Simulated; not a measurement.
# CuO: what the fields show

```
Cu O
1.0
     4.11490    0.00000    0.00000
     0.00000    4.11490    0.00000
     0.00000    0.00000    3.87851
Cu O
3 3
Cartesian
  2.0574 0.0000 1.9393
  0.0000 2.0574 1.9393
  0.0000 0.0000 0.0000
  0.0000 0.0000 1.9393
  2.0574 0.0000 0.0000
  0.0000 2.0574 0.0000
```

Space group P4/mmm; a cell that goes back to a database of computed crystals (as listed there, or changed since), not necessarily the ambient phase; computed pressure about 5 GPa in this cell.

These are results of an electronic-structure code, Kohn-Sham DFT of a periodic cell, PBE, built-in PAW, not measurements.

The density is the valence pseudo-density of a PAW calculation; it isn't the true density close to the nuclei.

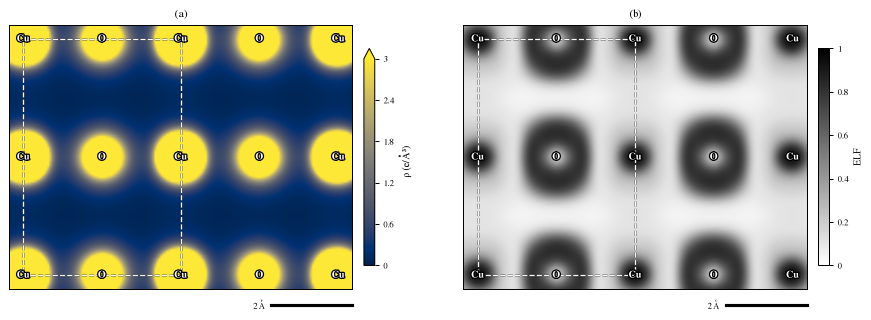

Figure 1. (a) valence electron density; (b) ELF on the (110) plane of the conventional cell.

Read the bonding off the picture.

Answer. The section cuts through Cu and O sites.
Cu–O (1.94 Å): ρ is about 0.68 e/Å³ halfway; the ELF peaks at about 0.80 in the valence shell of O, 0.6 Å from its nucleus, and is about 0.20 at the midpoint; no shared electron pair shows on this line.
Between the atoms the lowest density in this plane is 0.07 e/Å³.
The features right at Cu lie inside the PAW spheres, where the map follows smoothed inner orbitals and isn't to be read closely.

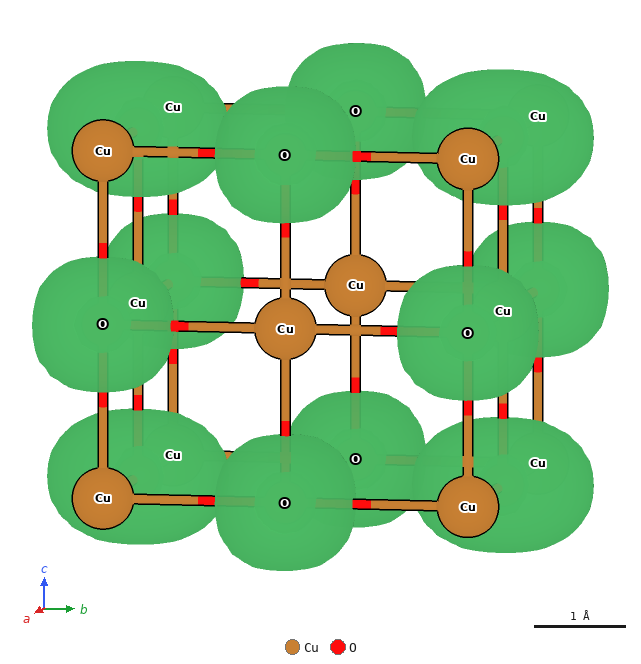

Figure 2. Isosurface of the electron localisation function at 0.65 (green), seen slightly off an axis. Core shells and regions of very low density are left out. Sticks mark near contacts.

Identify the bonds, lone pairs and shells in this picture.

Answer. At this value the surface marks out three regions wrapped around O (the valence shell of each), counted in one cell of 6 atoms. Regions shared between cells count once.


 Cu–O (2.06 Å): the ELF peaks at about 0.80 in the valence shell of O, 0.6 Å from its nucleus, and is about 0.15 at the midpoint (no shared electron pair shows on this line).

Does the calculation make it a metal, or give it a gap?

Answer. It has no gap at the Fermi level in this calculation; for some compounds with open d or f shells that is a failure of the functional, or of the magnetic order tried, and not a property.

Time and hardware: the PBE cell relaxation behind this (6 atoms in its input) took 34 s (wall time) on 2 threads of Arm Neoverse V1, with a peak memory of 0.4 GiB. Launch command: `dft run input.yaml --threads 2 --pin off --max-ram 5632MiB --backend cpu --events-out ev --progress --plain --runs-dir out`. The host was shared, so the time is rough. The program was a development build.
